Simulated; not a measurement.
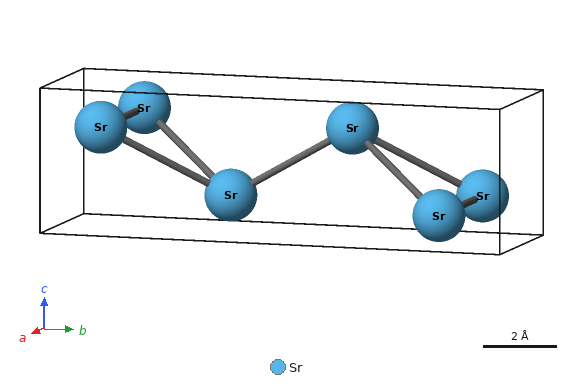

The image is a ball-and-stick drawing of a crystal, viewed slightly off an axis. The conventional unit cell is outlined; an atom on or near a face, edge or corner is repeated at each equivalent position.

The lattice constants are a = 3.919 Å, b = 13.291 Å, c = 4.039 Å, α = 90.00°, β = 90.00°, γ = 90.00°.

Bond cut-offs: Sr–Sr up to 4.39 Å (cut-off distances).

How many atoms does the box hold, once sharing is allowed for?

Answer. 4 (strontium), counting shared atoms by their share.

Lattice type?

Answer. Base-centred orthorhombic.

Space group?

Answer. Cmcm (No. 63), with Sr on 4c.

Describe the connectivity.

Answer. The bonds build a three-dimensional framework.

Starting structure: a structure as deposited in the Crystallography Open Database, with elements exchanged, so it need not be a known form of the compound. The final geometry of a relaxation with the program, DFT PBEsol, scalar-relativistic, plane waves, PAW is shown.

Run time: the PBEsol cell relaxation behind this (4 atoms in its input) took 1.7 min of wall time on one thread of Arm Neoverse V2, with a peak memory of 0.73 GiB. The host was shared, so the time is rough. The program was a development build.
